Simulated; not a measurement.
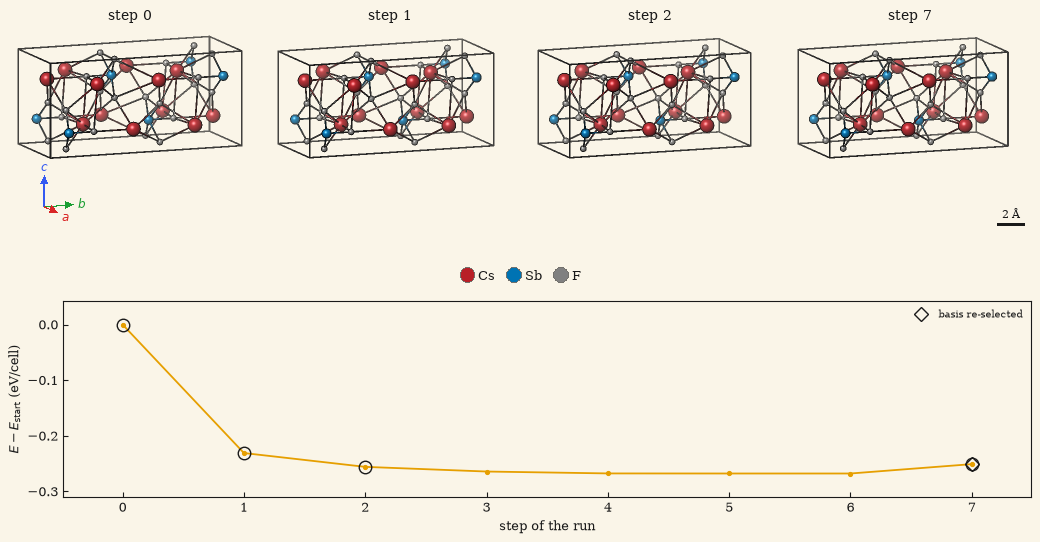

Frames of a relaxation of solid Cs2SbF5 (built on the database structure type), marked on the history of the run. A ball-and-stick model of the conventional cell (2 times the calculation's cell), seen slightly off an axis. Lengths and directions refer to the drawn axes.

Theory: DFT, r2SCAN, plane waves, PAW.

The input:
```yaml
crystal:
  lattice:
    - [3.4033689518, -7.6882333589, 0.0]
    - [3.4033689518, 7.6882333589, 0.0]
    - [0.0, 0.0, 7.2120144302]
  atoms:
    - { symbol: Cs, position: [0.2450516933, 0.7549483067, 0.25] }
    - { symbol: Cs, position: [0.7549483067, 0.2450516933, 0.75] }
    - { symbol: Cs, position: [0.5661709678, 0.4338290322, 0.25] }
    - { symbol: Cs, position: [0.4338290322, 0.5661709678, 0.75] }
    - { symbol: Sb, position: [0.9026930902, 0.0973069098, 0.25] }
    - { symbol: Sb, position: [0.0973069098, 0.9026930902, 0.75] }
    - { symbol: F, position: [0.1030782324, 0.3402501773, 0.0462286097] }
    - { symbol: F, position: [0.8969217676, 0.6597498227, 0.9537713903] }
    - { symbol: F, position: [0.8969217676, 0.6597498227, 0.5462286097] }
    - { symbol: F, position: [0.6597498227, 0.8969217676, 0.4537713903] }
    - { symbol: F, position: [0.1030782324, 0.3402501773, 0.4537713903] }
    - { symbol: F, position: [0.3402501773, 0.1030782324, 0.5462286097] }
    - { symbol: F, position: [0.3402501773, 0.1030782324, 0.9537713903] }
    - { symbol: F, position: [0.6597498227, 0.8969217676, 0.0462286097] }
    - { symbol: F, position: [0.7729604543, 0.2270395457, 0.25] }
    - { symbol: F, position: [0.2270395457, 0.7729604543, 0.75] }
kpoints:
  mp_grid: { grid: [4, 4, 4] }
hamiltonian:
  xc: r2scan
scf:
  occupations: { method: fermi_dirac, width: 0.02 }
relax:
  f_tol: 0.005
  cell: {}
```

**What happens along the run?**

After 6 accepted moves (7 points after the start) the energy has fallen by 0.251 eV per cell of the calculation. The largest force component goes from 0.55 to 0.0021 eV/Å. Pressure: −2.32 GPa at the start and 0.02 GPa at the end. The SCF was repeated once at an unchanged geometry on a basis and grid sized afresh for the cell, which shifted the energy by 16.8 meV per cell of the calculation at most. The largest moves relative to the cell, 0.12 Å, are those of Sb5 and Sb6. Sb5 goes along −b. By element the largest moves are Sb 0.12 Å, Cs 0.11 Å, F 0.06 Å. The volume changes by −9.7 %, with a 6.807 → 6.641 Å (−2.4 %), b 15.376 → 14.324 Å (−6.8 %), c 7.212 → 7.165 Å (−0.7 %). Some distances before and after: Cs3–F10 3.718 → 3.409 Å, Cs3–F15 3.180 → 3.081 Å, Cs1–F12 3.259 → 3.169 Å, Cs1–F15 3.430 → 3.355 Å. Among the angles between lasting bonds that change: F8–Sb6–F12 162.3° → 159.2°, Cs2–F15–Cs2 171.2° → 173.7°, Cs2–F9–Cs4 91.0° → 88.6°. The space group stays Cmcm (No. 63). Energy changes below include the shifts from bases selected anew. From step 0 to 1: Cs atoms move most (0.08 Å), volume −8.8 %, energy −0.231 eV per cell of the calculation. From step 1 to 2: Sb and F atoms move most (0.06 Å), volume −0.7 %, energy −24.9 meV per cell of the calculation. From step 2 to 7: F atoms move most (0.04 Å), volume −0.4 %, energy +4.9 meV per cell of the calculation.

| step | E − E(0), meV/atom | largest force component, eV/Å | pressure, GPa | volume, Å³/atom | note |
| --- | --- | --- | --- | --- | --- |
| 0 | 0.00 | 0.5502 | -2.32 | 23.589 |  |
| 1 | -14.43 | 0.1403 | -0.13 | 21.518 |  |
| 2 | -15.99 | 0.1959 | 0.31 | 21.376 |  |
| 3 | -16.51 | 0.0405 | 0.05 | 21.394 |  |
| 4 | -16.72 | 0.0173 | 0.01 | 21.295 |  |
| 5 | -16.73 | 0.0085 | -0.01 | 21.299 |  |
| 6 | -16.73 | 0.0019 | 0.00 | 21.300 |  |
| 7 | -15.68 | 0.0021 | 0.02 | 21.300 | same geometry, new basis |

Run time: the r2SCAN relaxation behind this (16 atoms in its input) needed 44 s on one NVIDIA H100 GPU, with 2 threads of AMD EPYC 7R13 (Zen 3). The host was shared, and the program was a development build.
